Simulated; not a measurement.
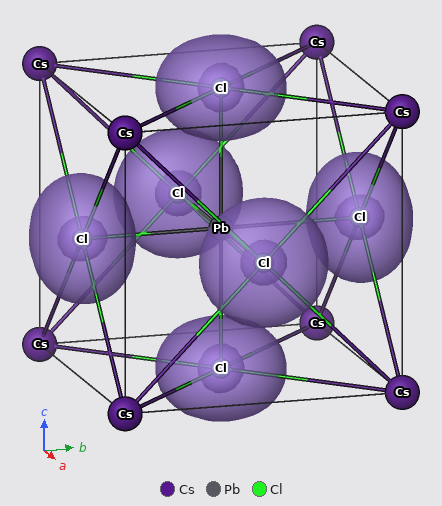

Figure 1: CsPbCl₃. Isosurface of the ELF at 0.75 (purple), seen slightly off an axis. Core shells and regions of very low density are left out. Sticks mark near contacts.

Space group Pm-3m; a cell that goes back to a database of computed crystals (as listed there, or changed since), not necessarily the ambient phase.

Theory: DFT PBEsol, scalar-relativistic, plane waves, PAW.

In a PAW calculation such maps are meaningful between the atoms, not at the nuclei.

The calculation's input:

```
crystal:
  lattice:
    - [5.67984477, 0.0, 0.0]
    - [0.0, 5.67984477, 0.0]
    - [0.0, 0.0, 5.67984477]
  atoms:
    - { symbol: Cs, position: [0.0, 0.0, 0.0] }
    - { symbol: Pb, position: [0.5, 0.5, 0.5] }
    - { symbol: Cl, position: [0.0, 0.5, 0.5] }
    - { symbol: Cl, position: [0.5, 0.0, 0.5] }
    - { symbol: Cl, position: [0.5, 0.5, 0.0] }
basis:
  ecutwfc: 420
kpoints:
  mp_grid: { grid: [4, 4, 4] }
hamiltonian:
  xc: pbesol
scf:
  occupations: { method: gaussian, width: 0.02 }
output:
  forces: true
  stress: true
  eigenvalues: true
  write_density: true
  write_potential: true
  elf: true
  volumetric_format: npy
relax:
  adjacent_minimum: "off"
  f_tol: 0.005
  max_steps: 80
  cell: { stress_tol: 0.05 }
```

Run with:

```sh
dft run input.yaml --threads 8 --pin off --max-ram 14336MiB --backend cpu --events-out ev --progress --plain --runs-dir out
```

Below, planes, directions and counts refer to the conventional cell (a = 5.62 Å, b = 5.62 Å, c = 5.62 Å, α = 90.00°, β = 90.00°, γ = 90.00°).

The fields are those of the relaxed geometry.

What do the ELF domains correspond to?

The ELF exceeds this value in three regions wrapped around Cl (the valence shell of each), counted in one cell of 5 atoms. Any copies at cell faces, edges or corners count once.

Values along some short contacts:
Pb–Cl (2.81 Å): the ELF peaks at about 0.85 in the valence shell of Cl, 0.8 Å from its nucleus, and drops to about 0.20 between the two atoms. Cs–Cl (3.98 Å): the ELF is about 0 at the midpoint; an ionic contact with no shared pair.

Does the calculation give a band gap?

It is gapped, with a Kohn–Sham gap of 1.8 eV on the k-point mesh (the band edges may lie off the mesh, which would make the gap smaller).

Run time: the PBEsol cell relaxation behind this (5 atoms in its input) took 2.3 s of wall time on 8 threads of Arm Neoverse V2, with a peak memory of 0.63 GiB. The host was shared, and the program was a development build.
